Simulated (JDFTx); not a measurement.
## Single-point calculation at one volume of an equation of state, with input and output: RuSi

- system: RuSi (Pm-3m, 2 atoms in the cell)
- method: Kohn-Sham DFT of a periodic cell, PBEsol, PseudoDojo-SR-PBEsol-0.4.1-standard, no spin polarisation (JDFTx 1.7.0 (patched build))

The structure derives from a Materials Project entry. It belongs to a series of runs on one base structure; here: volume scaled by 0.98.

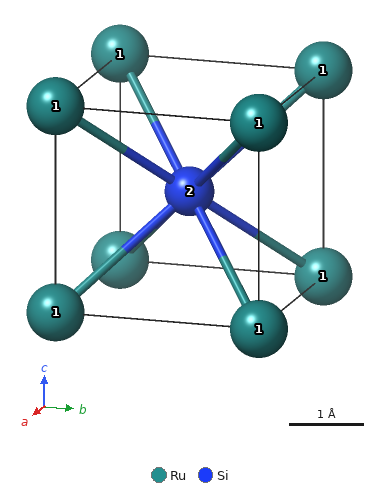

Fig. 1: The structure (ball-and-stick view of the cell of the calculation, seen slightly off an axis; atoms are numbered from 1 in the order of the input). An atom can appear more than once, as a periodic image.

The input:
```
lattice \
    5.4736903217     0.0000000000     0.0000000000 \
    0.0000000000     5.4736903217     0.0000000000 \
    0.0000000000     0.0000000000     5.4736903217
coords-type Lattice
ion Ru     0.0000000000     0.0000000000     0.0000000000 1
ion Si     0.5000000000     0.5000000000     0.5000000000 1

ion-species pseudo/Ru.upf
ion-species pseudo/Si.upf
elec-cutoff 42 336
elec-ex-corr gga-PBEsol
kpoint-folding 9 9 9
elec-smearing Fermi 0.0018374661
elec-n-bands 16
electronic-SCF nIterations 100 energyDiffThreshold 1e-09
electronic-minimize nIterations 30 energyDiffThreshold 1e-7
forces-output-coords Cartesian

dump-name run.$VAR
dump End Ecomponents EigStats BandEigs Kpoints Forces Stress ElecDensity Dtot KEdensity
```

Run on 1 thread of Intel Xeon (Sapphire Rapids), 32 GiB of memory available, shared host.

Launched with:
```bash
jdftx -c 1 -i SiRu.in -o SiRu.out
```

Output:
```
*************** JDFTx 1.7.0 (patched build) ***************

Input parsed successfully to the following command list (including defaults):
[... the input with its defaults ...]

---------- Setting up symmetries ----------

Found 48 point-group symmetries of the bravais lattice
Found 48 space-group symmetries with basis
Applied RMS atom displacement 0 bohrs to make symmetries exact.

---------- Initializing the Grid ----------
R =
[      5.47369            0            0  ]
[            0      5.47369            0  ]
[            0            0      5.47369  ]
unit cell volume = 163.999
G =
[    1.14789          0          0  ]
[          0    1.14789          0  ]
[          0          0    1.14789  ]
Minimum fftbox size, Smin = [  48  48  48  ]
Chosen fftbox size, S = [  48  48  48  ]

---------- Initializing tighter grid for wavefunction operations ----------
R =
[      5.47369            0            0  ]
[            0      5.47369            0  ]
[            0            0      5.47369  ]
unit cell volume = 163.999
G =
[    1.14789          0          0  ]
[          0    1.14789          0  ]
[          0          0    1.14789  ]
Minimum fftbox size, Smin = [  32  32  32  ]
Chosen fftbox size, S = [  32  32  32  ]

---------- Exchange Correlation functional ----------
Initalized PBEsol GGA exchange.
Initalized PBEsol GGA correlation.

---------- Setting up pseudopotentials ----------
Width of ionic core gaussian charges (only for fluid interactions / plotting) set to 0

Reading pseudopotential file 'pseudo/Ru.upf':
  'Ru' pseudopotential, 'PBESOL' functional
  Generated using ONCVPSP code by D. R. Hamann
  16 valence electrons, 4 orbitals, 6 projectors, 1001 radial grid points, with lMax = 2
    4S    l: 0   occupation:  2.0   eigenvalue: -2.804534
    4P    l: 1   occupation:  6.0   eigenvalue: -1.704433
    4D    l: 2   occupation:  7.0   eigenvalue: -0.191717
    5S    l: 0   occupation:  1.0   eigenvalue: -0.156874
  Core radius for overlap checks: 1.34 bohrs.

Reading pseudopotential file 'pseudo/Si.upf':
  'Si' pseudopotential, 'PBESOL' functional
  Generated using ONCVPSP code by D. R. Hamann
  4 valence electrons, 2 orbitals, 6 projectors, 1001 radial grid points, with lMax = 2
    3S    l: 0   occupation:  2.0   eigenvalue: -0.395742
    3P    l: 1   occupation:  2.0   eigenvalue: -0.149099
  Core radius for overlap checks: 1.86 bohrs.

Initialized 2 species with 2 total atoms.

Folded 1 k-points by 9x9x9 to 729 k-points.

---------- Setting up k-points, bands, fillings ----------
Reduced to 35 k-points under symmetry.
Computing the number of bands and number of electrons
Calculating initial fillings.
nElectrons:  20.000000   nBands: 16   nStates: 35

----- Setting up reduced wavefunction bases (one per k-point) -----
average nbasis = 2131.538 , ideal nbasis = 2132.105

---------- Setting up ewald sum ----------
Optimum gaussian width for ewald sums = 1.945444 bohr.
Real space sum over 1331 unit cells with max indices [  5  5  5  ]
Reciprocal space sum over 2197 terms with max indices [  6  6  6  ]

---------- Allocating electronic variables ----------
Initializing wave functions:  linear combination of atomic orbitals
Note: number of bands (16) exceeds available atomic orbitals (14)
Ru pseudo-atom occupations:   s ( 2 0 )  p ( 6 )  d ( 8 )
Si pseudo-atom occupations:   s ( 2 )  p ( 2 )
	FillingsUpdate:  mu: +0.629103558  nElectrons: 20.000000
LCAOMinimize: Iter:   0  F: -98.7310739980319028  |grad|_K:  1.958e-02  alpha:  1.000e+00
	FillingsUpdate:  mu: +0.855190996  nElectrons: 20.000000
LCAOMinimize: Iter:   1  F: -99.1451658259957043  |grad|_K:  5.958e-03  alpha:  3.822e-01  linmin:  2.893e-01  cgtest: -1.067e+00
LCAOMinimize: 	Bad step direction: g.d > 0.
[... 13 lines of inner loops ...]
LCAOMinimize: Iter:   7  F: -99.1937481606086635  |grad|_K:  1.858e-07  alpha:  9.326e-01  linmin:  5.479e-04  cgtest:  2.806e-03
	FillingsUpdate:  mu: +0.786592338  nElectrons: 20.000000
LCAOMinimize: Iter:   8  F: -99.1937481606523477  |grad|_K:  1.410e-08  alpha:  2.876e-01  linmin:  7.227e-03  cgtest: -1.935e-02
LCAOMinimize: Converged (|Delta F|<1.000000e-06 for 2 iters).

-------- Electronic minimization -----------
Will mix electronic density at each iteration.
	FillingsUpdate:  mu: +0.786592338  nElectrons: 20.000000
	FillingsUpdate:  mu: +0.763986391  nElectrons: 20.000000
SCF: Cycle:  0   F: -99.273014923276108   dF: -7.927e-02   |Residual|: 1.380e-01   |deigs|: 3.125e-01
	FillingsUpdate:  mu: +0.737716203  nElectrons: 20.000000
SCF: Cycle:  1   F: -99.297255662291064   dF: -2.424e-02   |Residual|: 5.113e-02   |deigs|: 3.456e-02
	FillingsUpdate:  mu: +0.742706396  nElectrons: 20.000000
SCF: Cycle:  2   F: -99.303125113554032   dF: -5.869e-03   |Residual|: 1.894e-02   |deigs|: 9.740e-03
	FillingsUpdate:  mu: +0.740264069  nElectrons: 20.000000
SCF: Cycle:  3   F: -99.303246154266887   dF: -1.210e-04   |Residual|: 3.804e-03   |deigs|: 2.860e-03
	FillingsUpdate:  mu: +0.740783868  nElectrons: 20.000000
SCF: Cycle:  4   F: -99.303267390090170   dF: -2.124e-05   |Residual|: 7.064e-04   |deigs|: 6.434e-04
	FillingsUpdate:  mu: +0.740769131  nElectrons: 20.000000
SCF: Cycle:  5   F: -99.303267653461091   dF: -2.634e-07   |Residual|: 2.659e-04   |deigs|: 2.126e-05
	FillingsUpdate:  mu: +0.740741175  nElectrons: 20.000000
SCF: Cycle:  6   F: -99.303267743518219   dF: -9.006e-08   |Residual|: 1.163e-04   |deigs|: 3.619e-05
	FillingsUpdate:  mu: +0.740717738  nElectrons: 20.000000
SCF: Cycle:  7   F: -99.303267734606592   dF: +8.912e-09   |Residual|: 1.168e-04   |deigs|: 3.345e-05
	FillingsUpdate:  mu: +0.740733719  nElectrons: 20.000000
SCF: Cycle:  8   F: -99.303267758166172   dF: -2.356e-08   |Residual|: 7.079e-06   |deigs|: 2.173e-05
	FillingsUpdate:  mu: +0.740733347  nElectrons: 20.000000
SCF: Cycle:  9   F: -99.303267758828824   dF: -6.627e-10   |Residual|: 1.080e-05   |deigs|: 3.939e-06
	FillingsUpdate:  mu: +0.740734008  nElectrons: 20.000000
SCF: Cycle: 10   F: -99.303267758928882   dF: -1.001e-10   |Residual|: 1.307e-05   |deigs|: 2.617e-06
SCF: Converged (|Delta E|<1.000000e-09 for 2 iters).

Setting wave functions to eigenvectors of Hamiltonian

# Stress tensor in Cartesian coordinates [Eh/a0^3]:
[ -0.000153436            0            0  ]
[            0 -0.000153436            0  ]
[            0            0 -0.000153436  ]

# Ionic positions in lattice coordinates:
ion Ru   0.000000000000000   0.000000000000000   0.000000000000000 1
ion Si   0.500000000000000   0.500000000000000   0.500000000000000 1

# Forces in Cartesian coordinates:
force Ru  -0.000000000000000   0.000000000000000  -0.000000000000000 1
force Si   0.000000000000000   0.000000000000000   0.000000000000000 1

# Energy components:
   Eewald =      -79.8723226189712250
       EH =       20.4616738846019253
     Eloc =      -69.9180668181870431
      Enl =        8.1839122498344175
      Exc =      -18.6890084661101632
 Exc_core =        6.0047657954574003
       KE =       34.5259006112913696
-------------------------------------
     Etot =      -99.3031453620833133
       TS =        0.0001223968455639
-------------------------------------
        F =      -99.3032677589288824

IonicMinimize: Iter:   0  F: -99.303267758928882  |grad|_K:  2.136e-42
IonicMinimize: Converged (|grad|_K<1.000000e-04).

#--- Lowdin population analysis ---
# oxidation-state Ru -0.063
# oxidation-state Si +0.239

Dumping 'run.eigStats' ...
	eMin: -1.940135 at state 0 ( [ +0.000000 +0.000000 +0.000000 ] spin 0 )
	HOMO: +0.739103 at state 33 ( [ +0.333333 +0.444444 +0.444444 ] spin 0 )
	mu  : +0.740734
	LUMO: +0.746476 at state 34 ( [ +0.444444 +0.444444 +0.444444 ] spin 0 )
	eMax: +1.287235 at state 2 ( [ +0.000000 +0.000000 +0.222222 ] spin 0 )
	HOMO-LUMO gap: +0.007373
	Optical gap  : +0.021029 at state 33 ( [ +0.333333 +0.444444 +0.444444 ] spin 0 )
Done!
```

Results in brief:

- outcome: converged
- space group (tolerance 0.01 Å): Pm-3m (221)
- electrons treated: 20
- free energy: −2702.1796 eV
- Fermi energy: 20.156 eV
- gap on the k-point mesh: none (metallic)
- pressure: 4.51 GPa
- largest force (length of the vector): under 0.001 eV/Å
- wall time: 24 s
- peak memory: 0.11 GiB
